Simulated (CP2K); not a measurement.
System: rocksalt NaF, space group Fm-3m, 2 atoms in the primitive cell. The cell is scaled uniformly. CP2K 2026.2; LDA, GTH_POTENTIALS Na GTH-PADE-q9, F GTH-PADE-q7; TZVP-MOLOPT-PBE-GTH basis, no spin polarisation, no spin-orbit coupling, 10×10×10 k mesh.

At 12.49 Å³/atom the lowest conduction levels at the points plotted lie 5.93 eV (Γ) and 10.41 eV (L) above the valence top at Γ.

Question: How does each level move from 11.74 Å³/atom to 13.24 Å³/atom?

Answer: Γ falls by 0.64 eV and L falls by 0.73 eV. Straight lines against ln V have slopes of −5.3 eV at Γ and −6.0 eV at L. The lowest is the one at Γ, over the whole range, so among these points the gap stays direct.

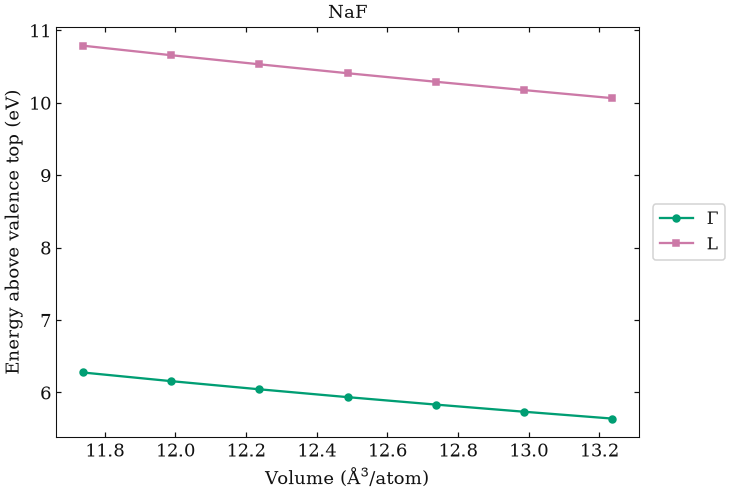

Lowest conduction level at each named k point, counted from the valence-band top at Γ.

| volume | Γ (eV) | L (eV) |
| --- | --- | --- |
| 11.74 Å³/atom | 6.28 | 10.79 |
| 11.99 Å³/atom | 6.16 | 10.66 |
| 12.24 Å³/atom | 6.04 | 10.53 |
| 12.49 Å³/atom | 5.93 | 10.41 |
| 12.74 Å³/atom | 5.83 | 10.29 |
| 12.99 Å³/atom | 5.73 | 10.17 |
| 13.24 Å³/atom | 5.64 | 10.06 |

The basis of atomic orbitals isn't converged, which shifts gaps and empty levels. LDA, GGA and most meta-GGA functionals understate gaps.

Timing: 7 timed runs behind this (LDA single point; inputs of 2 atoms) took 26 to 39 s of wall time each (median 35 s), on 2 threads of Arm Neoverse V1. Launch command: `OMP_NUM_THREADS=2 cp2k.psmp -i naf_eos.inp -o naf_eos.out`. The hosts were shared with other jobs.
